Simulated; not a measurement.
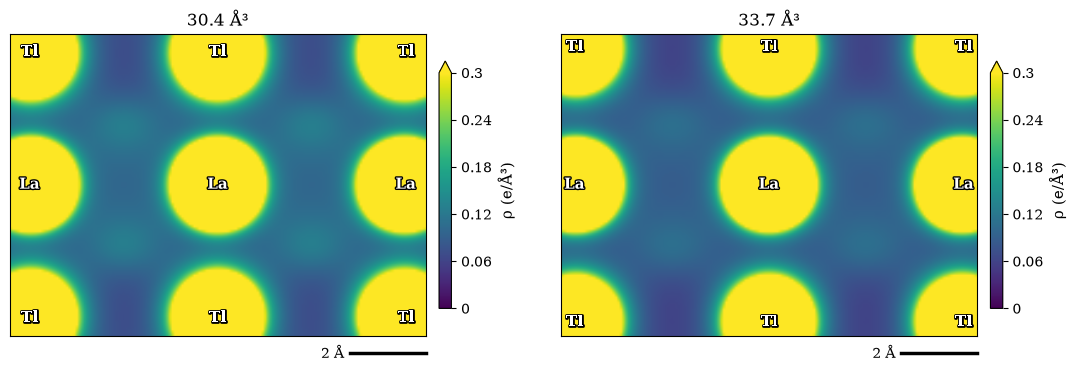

La$_{3}$Tl. The valence pseudo-density of cells scaled evenly to different volumes (given per atom above each panel), on the (101) plane of each (indices in the axes of the cell below), at one length scale and on one colour scale.

These are results of DFT, LDA, PAW with the program's default frozen-core files, scalar-relativistic, not measurements.

The largest cell:

```cif
data_structure
_symmetry_space_group_name_H-M 'P 1'
_symmetry_Int_Tables_number 1
_cell_length_a 5.1266
_cell_length_b 5.1266
_cell_length_c 5.1266
_cell_angle_alpha 90.000
_cell_angle_beta 90.000
_cell_angle_gamma 90.000
_cell_volume 134.74
loop_
_atom_site_label
_atom_site_type_symbol
_atom_site_fract_x
_atom_site_fract_y
_atom_site_fract_z
_atom_site_occupancy
La1 La 0.00000 0.50000 0.50000 1
La2 La 0.50000 0.00000 0.50000 1
La3 La 0.50000 0.50000 0.00000 1
Tl1 Tl 0.00000 0.00000 0.00000 1
```

| volume (Å³/atom) | La–Tl contact in the plane (Å) | ρ at its midpoint (e/Å³) | pressure (GPa) | 
| --- | --- | --- | --- |
| 30.45 | 3.505 | 0.133 | −1.3 | 
| 31.74 | 3.554 | ? | ? | 
| 33.68 | 3.625 | 0.113 | −4.8 | 

> What values belong in the row with question marks?

Over the known rows ln ρ falls by 1.36 per Å of La–Tl distance (the line through the two), which gives 0.124 e/Å³ at 3.554 Å; the calculation gives 0.124 e/Å³. For the pressure, a straight line in volume between the neighbouring rows gives −2.7 GPa; the calculation gives −2.9.

Time and hardware: 3 timed runs behind this (inputs of 4 atoms) needed 8.9 to 11 s of wall time each, on one thread of AMD EPYC 7R43 (Zen 3). Launch command: `dft run input.yaml --threads 1 --pin off --max-ram 4096MiB --backend cpu --events-out ev --progress --plain --runs-dir out`. The hosts were shared, and the program was a development build.
